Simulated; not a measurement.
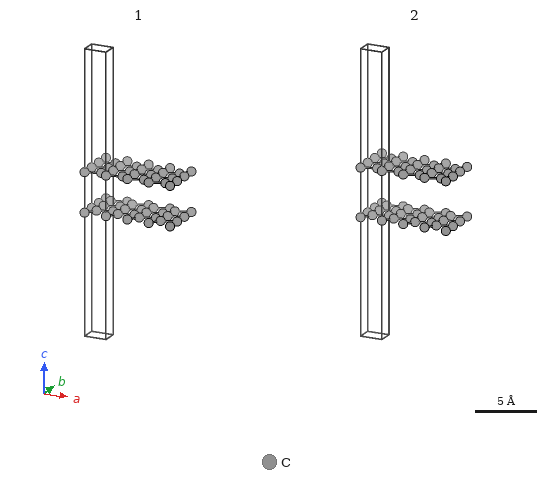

Two geometries of solid C (set up in P-3m1), drawn at one scale. One is the start of a relaxation, the other its converged end. Style: ball-and-stick. Shown: the cell of the calculation, repeated 4 × 3 × 1 with one cell outlined, slightly off an axis.

Theory: Kohn-Sham DFT of a periodic cell, PBE0, built-in PAW. Settings: plane-wave cutoff 420 eV; k-point mesh 8 × 8 × 2; occupations fermi-dirac; smearing width 0.05 eV; no spin polarisation; cell and atoms relaxed; force threshold 0.01 eV/Å; at most 40 steps.

Q: Which one is relaxed?

A: Structure 2 is the relaxed one. The run lets cell and atoms move. The largest moves relative to the cell, 0.38 Å, are those of C atoms. Cell: a = b 2.456 → 2.450 Å (−0.3 %), c 24.134 → 24.136 Å (0.0 %). Volume −0.5 %. The space group stays P-3m1 (No. 164). The energy falls by 4.4 meV per atom in 7 accepted moves (8 points after the start). Largest force component: 0.037 eV/Å at the start, 0.00055 eV/Å at the end. The pressure goes from −0.59 to −0.02 GPa. At 1 point the geometry stayed and the basis and grid were re-selected for the new cell (energy shift of 0.1 meV per atom at most each time).

Limits of the set-up: without a dispersion correction the spacing of layers or molecules that only dispersion holds together is unreliable.

The PBE0 cell relaxation behind this (4 atoms in its input) took 2 min of wall time on one NVIDIA H100 GPU, with 2 threads of AMD EPYC 7R13 (Zen 3). The host was shared, so the time is rough. The program was a development build.
